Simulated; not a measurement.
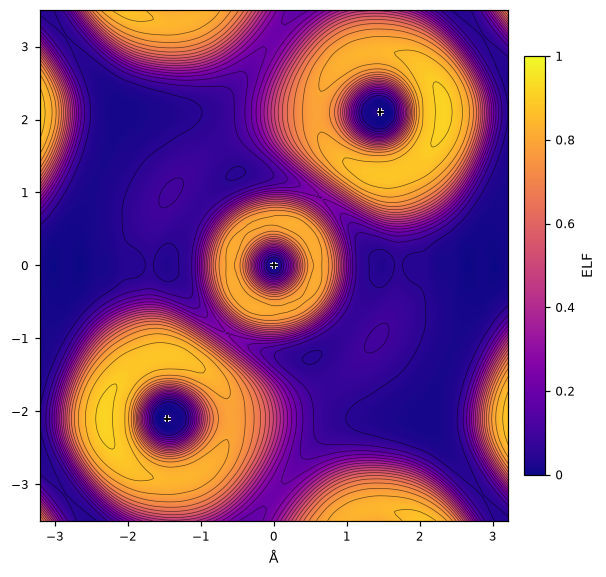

The electron localisation function on a plane through atoms (crosses mark nuclei in the plane).

Level of theory: DFT PBE+D3(BJ), scalar-relativistic, plane waves, PAW.

Candidates:
A. W₄SeS₇, a = 5.49 Å, b = 3.17 Å, c = 12.24 Å, α = 90.00°, β = 90.02°, γ = 90.00°. Space group Pm; a generated structure, not necessarily the stable one.
B. ZrS₂, a = 3.64 Å, b = 3.64 Å, c = 5.72 Å, α = 90.00°, β = 90.00°, γ = 120.00°. Space group P-3m1; a structure from a database of computed crystals, not necessarily the ambient phase.

Which candidate gave the map?

Candidate B: ZrS₂ on the (110) plane of the conventional cell, which holds Zr and S. Zr–S (2.56 Å): the ELF peaks at about 0.85 in the valence shell of S, 0.8 Å from its nucleus, and is about 0.40 at the midpoint.

Run times: of two timed runs behind this (PBE+D3(BJ) cell relaxation), the shorter needed 4.6 s of wall time and the longer 9.1 min, on 1 to 4 threads of Intel Xeon 6975P-C (Granite Rapids) or Intel Xeon at 2.5 GHz (Skylake/Cascade Lake). Shared hosts; development build.
